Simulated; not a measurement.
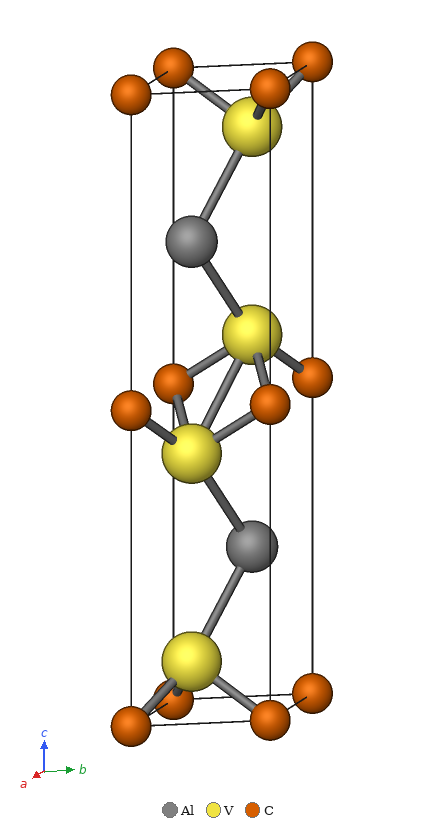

Ball-and-stick model, viewed slightly off an axis. The conventional unit cell is outlined; an atom on or near a face, edge or corner is repeated at each equivalent position. Cell: a = 2.90 Å, b = 2.90 Å, c = 13.13 Å, α = 90.00°, β = 90.00°, γ = 120.00°.

The model was built from a structure listed in the Materials Project. Earlier steps of the study may have refined or changed the cell and positions. It went into a calculation with the program.

**Notes on the structure:**

The stoichiometry is AlV2C. The lattice is primitive hexagonal and the space group P6_3/mmc (No. 194). With Z = 2, the cell contains 2 Al, 4 V, 2 C. The numbers of neighbours within bonding distance are Al 6, V 9 and C 6. Some metal-metal contacts may not be counted.

Computational set-up: unnamed code, DFT PBE, scalar-relativistic, plane waves, PAW, plane-wave cutoff 420 eV, Brillouin-zone sampling on a 12×12×4 mesh, Gaussian smearing of 0.1 eV, no spin polarisation.

**Is the electronic structure metallic or gapped?**

No gap: in this calculation bands cross the Fermi level.

**What net charge does each kind of atom have (Bader)?**

Al -0.27 e; V +0.98 e; C -1.69 e.

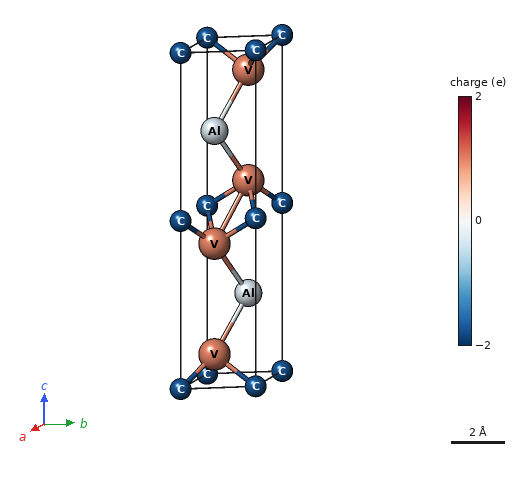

The atoms coloured by those charges. The run's cell of 8 atoms is drawn.

**Does this geometry sit at a stationary point of the energy?**

Yes. All forces vanish to within 0.01 eV/Å. The pressure is 0.0 GPa, close to zero.

Time and hardware: the PBE single point behind this (8 atoms in its input) took 1.9 min of wall time on one thread of AMD EPYC 7R43 (Zen 3), with a peak memory of 0.68 GiB. The command was `dft run input.yaml --threads 1 --pin off --max-ram 2560MiB --backend cpu --events-out ev --progress --plain --runs-dir out`. The host was shared, so the time is rough. The program was a development build.
